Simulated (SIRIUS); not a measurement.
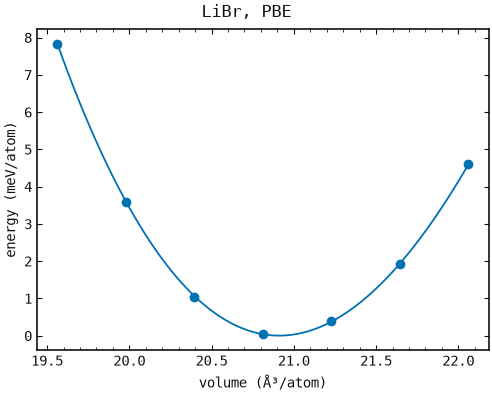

The picture above shows the energy against volume for LiBr, space group Fm-3m (No. 225).

Cell as given: a = 3.890 Å, b = 3.890 Å, c = 3.890 Å, α = 60.00°, β = 60.00°, γ = 60.00°; 2 atoms.

How it was computed, with SIRIUS 7.12.0: all-electron LAPW DFT, no spin polarisation; energies at scaled volumes of the given cell, shape and fractions fixed, counted from the fit's minimum, third-order Birch-Murnaghan fit. Level: PBE.

- k mesh: 8×8×8
- occupations: Fermi–Dirac
- smearing width: 0.05 eV
- potentials: all electron FP LAPW
- program settings: basis apw+lo standard, gk cutoff 3.5 1/bohr, pw cutoff 20 1/bohr

Give the fitted equation-of-state parameters.

Answer. A third-order Birch–Murnaghan fit gives V0 = 20.91 Å³/atom, B0 = 25.6 GPa and B′ = 4.4.

Cost: a run of the PBE equation of state behind this (2 atoms in its input) took 4.3 min of wall time on one thread of Arm Neoverse V1. The host was shared with other jobs, which can slow a run.
